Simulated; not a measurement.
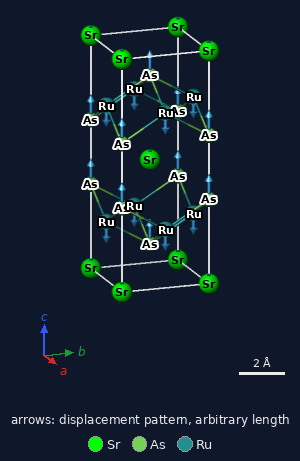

One vibrational mode of crystalline SrAs$_{2}$Ru$_{2}$ at the zone centre. Displacements are drawn as blue arrows; their common scale and sign are arbitrary. A ball-and-stick model of the conventional cell (2 times the calculation's cell), seen slightly off an axis. Lengths and directions refer to the drawn axes. Only the shorter bonds are drawn.

Computed with DFT LDA, scalar-relativistic, plane waves, PAW. Set-up: plane-wave cutoff 420 eV; k-point mesh 12 × 12 × 12; occupations fermi dirac; smearing width 0.15 eV; no spin polarisation.

The frequencies depend somewhat on the k-mesh and the smearing.

Q: What mode is this, and where does it lie in the spectrum?

A: This is the A₂u mode at 7.40 THz, optical level 6 of 8, counted from below, infrared-active by symmetry. The As and Sr sublattices move against the Ru sublattice, along c; the kinetic energy is shared as As 55 %, Ru 45 %. In this calculation the crystal has no gap, so free carriers would screen its infrared response.

Time and hardware: the LDA phonon run behind this took 24 min of wall time on 2 threads of Intel Xeon at 2.5 GHz (Skylake/Cascade Lake), with a peak memory of 3.4 GiB. The host was shared, so the time is rough. The program was a development build.
